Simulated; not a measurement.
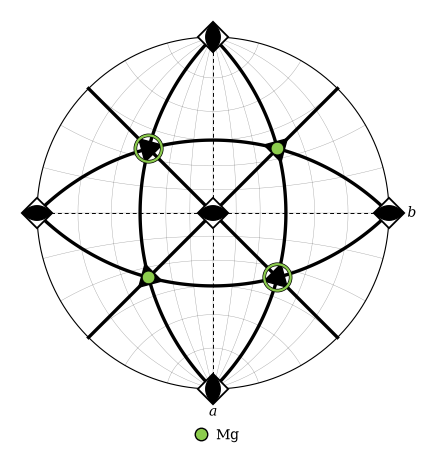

Directions from one sulfur atom at (1/4, 1/4, 1/4) to its bonded neighbours, in stereographic projection down c (filled: above the plane of the page or in it, open: below). Crystal: MgS, the end point of a relaxation with DFT, HSE06, plane waves, PAW. The drawing is computed from the coordinates (standard cell, symmetry found to 0.002 Å).

Neighbours are counted up to 3.00 Å for Mg. The symmetry elements of the site are drawn in: heavy lines are mirror planes (a heavy rim: a mirror in the plane of the page); lens, triangle, square and hexagon are 2-, 3-, 4- and 6-fold axes, a lens in an open square is −4, a triangle in an open hexagon −6; thin dashed diameters join the ends of axes that lie in the page; a small open circle marks inversion.

```
CELL_PARAMETERS angstrom
5.66175 0.00000 0.00000
0.00000 5.66175 0.00000
0.00000 0.00000 5.66175
ATOMIC_POSITIONS crystal
Mg 0.00000 0.00000 0.00000
S 0.25000 0.25000 0.25000
Mg 0.00000 0.50000 0.50000
S 0.25000 0.75000 0.75000
Mg 0.50000 0.00000 0.50000
S 0.75000 0.25000 0.75000
Mg 0.50000 0.50000 0.00000
S 0.75000 0.75000 0.25000
```

How many neighbours are there, and at what angles?

4: 4 Mg at 2.45 Å. Angles between bonds: 109° (6×).

What is the site's symmetry in the crystal?

Point group -43m (Td), order 24: three −4 axes, four threefold axes, six mirror planes. In F-43m (No. 216) this is Wyckoff position 4c.

The HSE06 relaxation behind this (2 atoms in its input) needed 17 s on 2 threads of Arm Neoverse V2, with a peak memory of 0.97 GiB. Launch command: `dft run input.yaml --threads 2 --pin off --max-ram 2211MiB --backend cpu --events-out ev --progress --plain --runs-dir out`. The host was shared, and the program was a development build.
